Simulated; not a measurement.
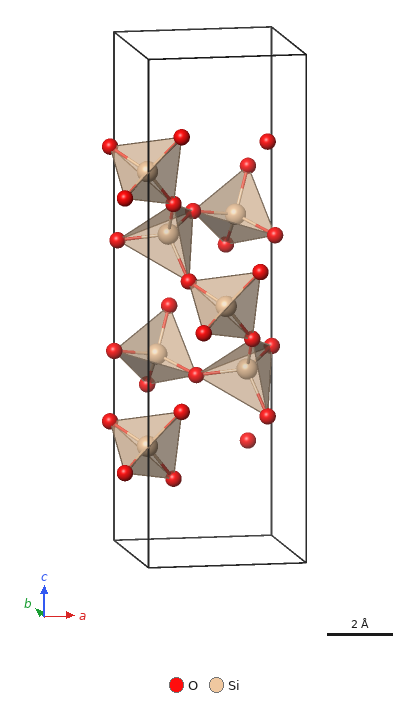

The input geometry (polyhedral view of the cell of the calculation, seen slightly off an axis; polyhedra are completed across the faces of the cell).

## Single-point calculation, with input and output: Si$_{7}$O$_{16}$ (part 1 of 2)

Si$_{7}$O$_{16}$ (slab, 23 atoms in the cell), computed with DFT PBEsol, scalar-relativistic, plane waves, PAW, no spin polarisation.

The structure derives from an entry of the Crystallography Open Database. It belongs to a series of runs on one base structure; here: vacuum: 5. Figures and captions count atoms from 1; the log counts them from 0 in places.

## Log
```
Engine: dft, x86_64-unknown-linux-gnu
Pseudopotentials: kind: paw
Pseudopotential: O, paw, valence charge 6, recommended cutoff 420 eV (normal), O.paw
Pseudopotential: Si, paw, valence charge 4, recommended cutoff 420 eV (normal), Si.paw
Functional definition: PBEsol
  exchange = pbesol_x
  correlation = pbesol_c
Crystal: 23 atoms, lattice volume = 426.847 Å³
Basis set: ecut = 420 eV, 8339 PW (Γ), exchange–correlation on 72×80×216 points (8 copies of the dense FFT grid, shifted against one another)
Bands: 85, of which v1, the nominal top of the filled ones, is band 62 counted from 1 (61 counted from 0)
Symmetry: 1 space group operations
Space group: P1 (ITA 1), of the structure as read, at distance tolerance 7.5e-5 Å
k-points: 16 of 30 (time reversal used)
Non-local potential: O, projectors of the file, l = 0: 2, l = 1: 2, l = 2: 1
Non-local potential: Si, projectors of the file, l = 0: 2, l = 1: 2, l = 2: 2
PAW form: soft (Blöchl's): semilocal exchange-correlation on the pseudo side does not see the compensation charge
PAW frozen core: O, regenerated for the run's functional, and the local potential with it (the file was generated under x = pbe(κ = 0.804, μ = 0.2195149727645171), c = pbe(β = 0.06672455060314922))
PAW frozen core: Si, regenerated for the run's functional, and the local potential with it (the file was generated under x = pbe(κ = 0.804, μ = 0.2195149727645171), c = pbe(β = 0.06672455060314922))
PAW one-centre angular grid: O, 110 points (default); XC on 64 Gauss nodes
PAW one-centre angular grid: Si, 110 points (default); XC on 64 Gauss nodes
Initial density: superposition of atomic densities (neutral atoms: chi_scale 0, normalization atom), corrected by the library's trained network
Initial wavefunctions: pseudopotential atomic-orbital guess
Functional: x = pbesol(κ = 0.804, μ = 0.12345679012345678), c = pbesol(β = 0.046)
SCF iter   1: F=—  HF=-13333.882173 eV  |F-HF|=—  |Δ(HF+E_count)|=         —  Δρ=1.84e-2  dr2=1.52e0  ethr=1.77e-3  p=-0.000 e·Å  D=-1.24e-5 V/Å  ΔV_dip=0.00 eV  dr2_dipole=1.78e-4  V_vac-E_F(+/−)=9.13/9.16 eV  ⟨swp⟩=6.1  Hψ=6671  notcnv=0  defer=222
efield: sawtooth ramp at fractional position 0.9800 (placed from the atoms, in the widest stretch of the axis that holds none; the zero of the levels goes with the place), width 0.0400; the density the first Hamiltonian is built on has a dipole p = -0.000 e·Å; the dipole correction subtracts the counter field D = -1.24e-5 V/Å, which shifts the + side's vacuum level by +0.00 eV against the − side's; the planar-averaged density in the ramp window peaks in size at 4.4e-3 e/Å³
preconditioner: auto → LDOS  [metal: Δε(μ)=0.005 eV  Ē_g=15.472 eV  σ=0.050 eV  W_gap=0.06  n_scr=74 (ndim 8)  ℏωp=20.0 eV  f_vac=0.326  D(μ)=48.05/eV (n_scr^D=666)  β→1.0]
SCF iter   2: F=—  HF=-13334.087293 eV  |F-HF|=—  |Δ(HF+E_count)|=   2.05e-1  Δρ=5.59e-2  dr2=4.22e0  ethr=1.23e-3  p=0.000 e·Å  D=2.55e-5 V/Å  ΔV_dip=-0.00 eV  dr2_dipole=7.07e-5  V_vac-E_F(+/−)=9.21/9.24 eV  ⟨swp⟩=3.1  Hψ=2711  notcnv=0  defer=236  recentre
SCF iter   3: F=—  HF=-13333.628383 eV  |F-HF|=—  |Δ(HF+E_count)|=   4.59e-1  Δρ=2.02e-2  dr2=8.16e-1  ethr=1.23e-3  p=-0.000 e·Å  D=-6.94e-5 V/Å  ΔV_dip=0.00 eV  dr2_dipole=4.23e-2  V_vac-E_F(+/−)=9.20/9.22 eV  ⟨swp⟩=3.1  Hψ=2158  notcnv=0  defer=233
SCF iter   4: F=—  HF=-13333.547829 eV  |F-HF|=—  |Δ(HF+E_count)|=   8.06e-2  Δρ=1.12e-2  dr2=2.73e-1  ethr=6.58e-4  p=0.000 e·Å  D=5.77e-5 V/Å  ΔV_dip=-0.00 eV  dr2_dipole=2.95e-3  V_vac-E_F(+/−)=9.24/9.26 eV  ⟨swp⟩=2.3  Hψ=1363  notcnv=0  defer=233
SCF iter   5: F=—  HF=-13333.535831 eV  |F-HF|=—  |Δ(HF+E_count)|=   1.20e-2  Δρ=1.06e-2  dr2=1.72e-1  ethr=2.20e-4  p=0.000 e·Å  D=4.39e-5 V/Å  ΔV_dip=-0.00 eV  dr2_dipole=2.32e-3  V_vac-E_F(+/−)=9.26/9.29 eV  ⟨swp⟩=2.4  Hψ=1525  notcnv=0  defer=234
SCF iter   6: F=—  HF=-13333.528121 eV  |F-HF|=—  |Δ(HF+E_count)|=   7.71e-3  Δρ=5.77e-3  dr2=7.69e-2  ethr=1.39e-4  p=0.000 e·Å  D=6.62e-5 V/Å  ΔV_dip=-0.00 eV  dr2_dipole=2.85e-3  V_vac-E_F(+/−)=9.28/9.30 eV  ⟨swp⟩=1.0  Hψ=1153  notcnv=0  defer=234
SCF iter   7: F=—  HF=-13333.527195 eV  |F-HF|=—  |Δ(HF+E_count)|=   9.26e-4  Δρ=3.68e-3  dr2=4.31e-2  ethr=6.20e-5  p=0.000 e·Å  D=8.61e-5 V/Å  ΔV_dip=-0.00 eV  dr2_dipole=1.20e-3  V_vac-E_F(+/−)=9.29/9.31 eV  ⟨swp⟩=1.3  Hψ=1203  notcnv=0  defer=234
SCF iter   8: F=—  HF=-13333.526712 eV  |F-HF|=—  |Δ(HF+E_count)|=   4.83e-4  Δρ=2.71e-3  dr2=2.07e-2  ethr=3.48e-5  p=0.000 e·Å  D=3.56e-5 V/Å  ΔV_dip=-0.00 eV  dr2_dipole=2.28e-3  V_vac-E_F(+/−)=9.31/9.33 eV  ⟨swp⟩=1.4  Hψ=1210  notcnv=0  defer=234
SCF iter   9: F=—  HF=-13333.526592 eV  |F-HF|=—  |Δ(HF+E_count)|=   1.20e-4  Δρ=3.26e-3  dr2=1.83e-2  ethr=1.67e-5  p=-0.000 e·Å  D=-1.07e-5 V/Å  ΔV_dip=0.00 eV  dr2_dipole=2.32e-3  V_vac-E_F(+/−)=9.33/9.35 eV  ⟨swp⟩=1.6  Hψ=1158  notcnv=0  defer=234
SCF iter  10: F=—  HF=-13333.525835 eV  |F-HF|=—  |Δ(HF+E_count)|=   7.57e-4  Δρ=9.77e-4  dr2=3.45e-3  ethr=1.48e-5  p=-0.000 e·Å  D=-1.94e-5 V/Å  ΔV_dip=0.00 eV  dr2_dipole=1.02e-5  V_vac-E_F(+/−)=9.33/9.36 eV  ⟨swp⟩=1.0  Hψ=1126  notcnv=0  defer=234
SCF iter  11: F=—  HF=-13333.526324 eV  |F-HF|=—  |Δ(HF+E_count)|=   4.89e-4  Δρ=8.30e-4  dr2=2.30e-3  ethr=2.78e-6  p=-0.000 e·Å  D=-4.45e-5 V/Å  ΔV_dip=0.00 eV  dr2_dipole=9.33e-4  V_vac-E_F(+/−)=9.33/9.35 eV  ⟨swp⟩=1.3  Hψ=1131  notcnv=0  defer=234
SCF iter  12: F=—  HF=-13333.526477 eV  |F-HF|=—  |Δ(HF+E_count)|=   1.53e-4  Δρ=9.17e-4  dr2=3.31e-3  ethr=1.85e-6  p=-0.000 e·Å  D=-1.72e-5 V/Å  ΔV_dip=0.00 eV  dr2_dipole=2.83e-3  V_vac-E_F(+/−)=9.33/9.35 eV  ⟨swp⟩=1.0  Hψ=1126  notcnv=0  defer=234
SCF iter  13: F=—  HF=-13333.526474 eV  |F-HF|=—  |Δ(HF+E_count)|=   2.52e-6  Δρ=5.17e-4  dr2=1.09e-3  ethr=1.85e-6  p=-0.000 e·Å  D=-2.19e-5 V/Å  ΔV_dip=0.00 eV  dr2_dipole=6.54e-4  V_vac-E_F(+/−)=9.32/9.35 eV  ⟨swp⟩=1.0  Hψ=1126  notcnv=0  defer=234
SCF iter  14: F=—  HF=-13333.526496 eV  |F-HF|=—  |Δ(HF+E_count)|=   2.17e-5  Δρ=2.61e-4  dr2=3.60e-4  ethr=8.76e-7  p=-0.000 e·Å  D=-2.61e-5 V/Å  ΔV_dip=0.00 eV  dr2_dipole=9.67e-5  V_vac-E_F(+/−)=9.32/9.34 eV  ⟨swp⟩=1.0  Hψ=1126  notcnv=0  defer=234
SCF iter  15: F=—  HF=-13333.526500 eV  |F-HF|=—  |Δ(HF+E_count)|=   4.24e-6  Δρ=2.53e-4  dr2=2.74e-4  ethr=2.90e-7  p=-0.000 e·Å  D=-1.96e-5 V/Å  ΔV_dip=0.00 eV  dr2_dipole=7.96e-5  V_vac-E_F(+/−)=9.31/9.34 eV  ⟨swp⟩=1.0  Hψ=1126  notcnv=0  defer=234
SCF iter  16: F=—  HF=-13333.526500 eV  |F-HF|=—  |Δ(HF+E_count)|=   6.61e-7  Δρ=2.24e-4  dr2=1.90e-4  ethr=2.21e-7  p=-0.000 e·Å  D=-1.21e-5 V/Å  ΔV_dip=0.00 eV  dr2_dipole=3.21e-5  V_vac-E_F(+/−)=9.31/9.33 eV  ⟨swp⟩=1.0  Hψ=1126  notcnv=0  defer=234
SCF iter  17: F=—  HF=-13333.526493 eV  |F-HF|=—  |Δ(HF+E_count)|=   6.35e-6  Δρ=1.37e-4  dr2=8.03e-5  ethr=1.53e-7  p=-0.000 e·Å  D=-2.44e-6 V/Å  ΔV_dip=0.00 eV  dr2_dipole=2.52e-6  V_vac-E_F(+/−)=9.31/9.33 eV  ⟨swp⟩=1.0  Hψ=1126  notcnv=0  defer=234
SCF iter  18: F=—  HF=-13333.526507 eV  |F-HF|=—  |Δ(HF+E_count)|=   1.33e-5  Δρ=1.27e-4  dr2=6.78e-5  ethr=6.47e-8  p=0.000 e·Å  D=4.44e-6 V/Å  ΔV_dip=-0.00 eV  dr2_dipole=1.59e-5  V_vac-E_F(+/−)=9.31/9.33 eV  ⟨swp⟩=1.0  Hψ=1328  notcnv=0  defer=234
SCF iter  19: F=—  HF=-13333.526504 eV  |F-HF|=—  |Δ(HF+E_count)|=   2.62e-6  Δρ=7.15e-5  dr2=2.90e-5  ethr=5.47e-8  p=0.000 e·Å  D=7.87e-6 V/Å  ΔV_dip=-0.00 eV  dr2_dipole=1.13e-5  V_vac-E_F(+/−)=9.31/9.33 eV  ⟨swp⟩=1.0  Hψ=1126  notcnv=0  defer=234
SCF iter  20: F=—  HF=-13333.526503 eV  |F-HF|=—  |Δ(HF+E_count)|=   6.26e-7  Δρ=5.84e-5  dr2=1.00e-5  ethr=2.34e-8  p=0.000 e·Å  D=7.11e-6 V/Å  ΔV_dip=-0.00 eV  dr2_dipole=5.93e-7  V_vac-E_F(+/−)=9.31/9.33 eV  ⟨swp⟩=1.0  Hψ=1126  notcnv=0  defer=234
SCF iter  21: F=—  HF=-13333.526503 eV  |F-HF|=—  |Δ(HF+E_count)|=   3.21e-7  Δρ=3.03e-5  dr2=4.69e-6  ethr=8.06e-9  p=0.000 e·Å  D=4.87e-6 V/Å  ΔV_dip=-0.00 eV  dr2_dipole=5.64e-7  V_vac-E_F(+/−)=9.31/9.33 eV  ⟨swp⟩=1.1  Hψ=1127  notcnv=0  defer=234
SCF iter  22: F=—  HF=-13333.526503 eV  |F-HF|=—  |Δ(HF+E_count)|=   1.34e-7  Δρ=2.69e-5  dr2=3.76e-6  ethr=3.78e-9  p=0.000 e·Å  D=3.80e-6 V/Å  ΔV_dip=-0.00 eV  dr2_dipole=5.24e-7  V_vac-E_F(+/−)=9.31/9.34 eV  ⟨swp⟩=1.1  Hψ=1128  notcnv=0  defer=234
SCF iter  23: F=—  HF=-13333.526503 eV  |F-HF|=—  |Δ(HF+E_count)|=   7.63e-8  Δρ=1.89e-5  dr2=1.97e-6  ethr=3.03e-9  p=0.000 e·Å  D=2.26e-6 V/Å  ΔV_dip=-0.00 eV  dr2_dipole=2.44e-8  V_vac-E_F(+/−)=9.31/9.34 eV  ⟨swp⟩=1.0  Hψ=1126  notcnv=0  defer=234
SCF iter  24: F=—  HF=-13333.526503 eV  |F-HF|=—  |Δ(HF+E_count)|=   2.31e-9  Δρ=1.97e-5  dr2=2.24e-6  ethr=1.59e-9  p=0.000 e·Å  D=5.18e-7 V/Å  ΔV_dip=-0.00 eV  dr2_dipole=1.30e-6  V_vac-E_F(+/−)=9.31/9.34 eV  ⟨swp⟩=1.1  Hψ=1127  notcnv=0  defer=234
SCF iter  25: F=—  HF=-13333.526503 eV  |F-HF|=—  |Δ(HF+E_count)|=   2.68e-8  Δρ=1.29e-5  dr2=9.00e-7  ethr=1.59e-9  p=0.000 e·Å  D=3.99e-7 V/Å  ΔV_dip=-0.00 eV  dr2_dipole=1.21e-7  V_vac-E_F(+/−)=9.31/9.34 eV  ⟨swp⟩=1.0  Hψ=1126  notcnv=0  defer=234
SCF iter  26: F=—  HF=-13333.526503 eV  |F-HF|=—  |Δ(HF+E_count)|=   2.35e-8  Δρ=1.23e-5  dr2=6.55e-7  ethr=7.26e-10  p=0.000 e·Å  D=3.95e-7 V/Å  ΔV_dip=-0.00 eV  dr2_dipole=9.59e-8  V_vac-E_F(+/−)=9.31/9.34 eV  ⟨swp⟩=1.1  Hψ=1127  notcnv=0  defer=234
SCF iter  27: F=—  HF=-13333.526503 eV  |F-HF|=—  |Δ(HF+E_count)|=   1.30e-8  Δρ=8.98e-6  dr2=3.66e-7  ethr=5.29e-10  p=0.000 e·Å  D=4.73e-7 V/Å  ΔV_dip=-0.00 eV  dr2_dipole=1.81e-8  V_vac-E_F(+/−)=9.31/9.34 eV  ⟨swp⟩=1.0  Hψ=1126  notcnv=0  defer=234
SCF iter  28: F=—  HF=-13333.526503 eV  |F-HF|=—  |Δ(HF+E_count)|=   1.53e-8  Δρ=7.35e-6  dr2=2.27e-7  ethr=2.95e-10  p=0.000 e·Å  D=9.53e-7 V/Å  ΔV_dip=-0.00 eV  dr2_dipole=1.02e-9  V_vac-E_F(+/−)=9.31/9.34 eV  ⟨swp⟩=1.2  Hψ=1129  notcnv=0  defer=234
SCF iter  29: F=—  HF=-13333.526503 eV  |F-HF|=—  |Δ(HF+E_count)|=   1.23e-8  Δρ=6.81e-6  dr2=1.89e-7  ethr=1.83e-10  p=0.000 e·Å  D=1.09e-6 V/Å  ΔV_dip=-0.00 eV  dr2_dipole=1.42e-8  V_vac-E_F(+/−)=9.31/9.34 eV  ⟨swp⟩=1.1  Hψ=1128  notcnv=0  defer=234
SCF iter  30: F=—  HF=-13333.526503 eV  |F-HF|=—  |Δ(HF+E_count)|=   2.19e-8  Δρ=9.83e-6  dr2=1.86e-7  ethr=1.53e-10  p=0.000 e·Å  D=1.11e-6 V/Å  ΔV_dip=-0.00 eV  dr2_dipole=3.87e-9  V_vac-E_F(+/−)=9.31/9.34 eV  ⟨swp⟩=1.0  Hψ=1126  notcnv=0  defer=234
SCF iter  31: F=—  HF=-13333.526503 eV  |F-HF|=—  |Δ(HF+E_count)|=  9.50e-10  Δρ=5.46e-6  dr2=1.03e-7  ethr=1.50e-10  p=0.000 e·Å  D=1.10e-6 V/Å  ΔV_dip=-0.00 eV  dr2_dipole=1.31e-9  V_vac-E_F(+/−)=9.31/9.34 eV  ⟨swp⟩=1.0  Hψ=1126  notcnv=0  defer=234
SCF iter  32: F=-13333.526503 eV  HF=-13333.526503 eV  |F-HF|=4.25e-8  |Δ(HF+E_count)|=   2.35e-9  Δρ=3.88e-6  dr2=6.52e-8  ethr=8.06e-11  p=0.000 e·Å  D=1.06e-6 V/Å  ΔV_dip=-0.00 eV  dr2_dipole=8.38e-10  V_vac-E_F(+/−)=9.31/9.34 eV  ⟨swp⟩=14.4  Hψ=6586  notcnv=0
WARN: efield: at this solve's end the planar-averaged density reaches 4.39e-3 e/Å³ inside the ramp window [0.9169, 0.0831] (bound 1e-5 e/Å³); the window's nearer edge stands 1.18 Å from this solve's nearest atom along the axis. Its work functions, free energy, forces, stress, dipole, levels and responses can be off, and this figure does not tell by how much. The cell may have no vacuum along `efield.axis`. A short vacuum, a low `basis.ecutwfc` or `basis.ecutrho_ratio` and negative occupations (`scf.occupations.method`) can put density there. See the manual's quickstart, § The vacuum guard
SCF 1 converged in 32 iterations: F = -13333.526503 eV  dr2 = 6.52e-8
  greatest PAW one-centre occupation: 0.881 electrons in one spin orbital (limit 2), on the O atom at site 0 (counted from 0), in its partial waves of l = 0
```

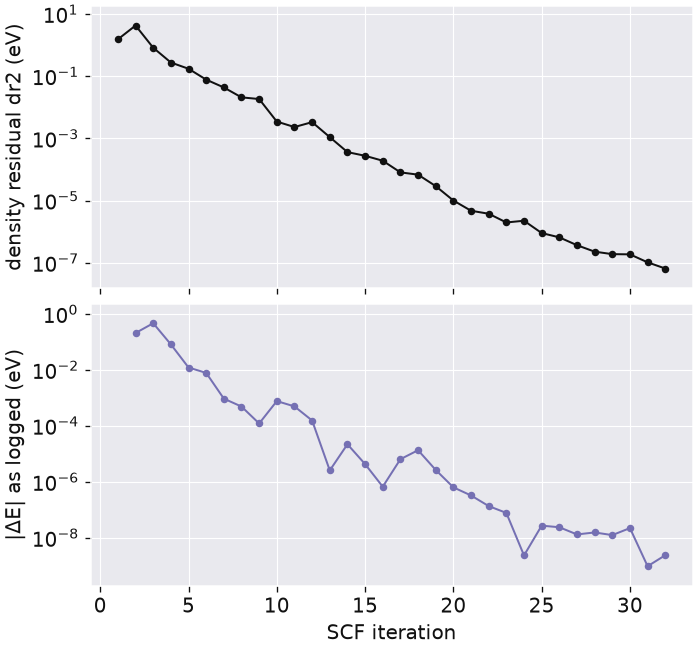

Convergence of the self-consistent field: density residual dr2 and size of the energy change against the SCF iteration. The residual comes down, with one marked jump up, by a factor of about 3, at step 2.

```
SCF converged after 32 iterations
Free energy (F): -13333.526503 eV
Harris-Foulkes:  -13333.526503 eV  (|F-HF|=4.25e-8)
Internal energy: -13333.456981 eV  (E = F + TS)
E sigma→0 (E₀):  -13333.491742 eV
Entropy (-TS):   -0.069523 eV (-3.023 meV/atom)
Fermi energy:    -1.330092 eV
Dipole field:    D = 0.000028 V/Å  (p = 0.000065 e·Å, saw-weighted, corrected)
Work function:   Φ+ = 9.3120 eV (in doubt: plateau slope 6.8e-1 eV/Å)   Φ− = 9.3363 eV (in doubt: plateau slope 3.9e-1 eV/Å)
Levels:          The Fermi level and band energies are counted from a zero that moves with the ramp; work functions are not
Vacuum region:   at the solve's end the planar-averaged density reaches 4.39e-3 e/Å³ inside the ramp window [0.9169, 0.0831] (bound 1e-5 e/Å³)
```

Timing: the PBEsol single point behind this (23 atoms in its input) took 34 s of wall time on 2 threads of Intel Xeon 6975P-C (Granite Rapids), with a peak memory of 0.94 GiB. The command was `dft run input.yaml --threads 2 --pin off --max-ram 5120MiB --backend cpu --events-out ev --progress --plain --runs-dir out`. The host was shared, so the time is rough. The program was a development build.
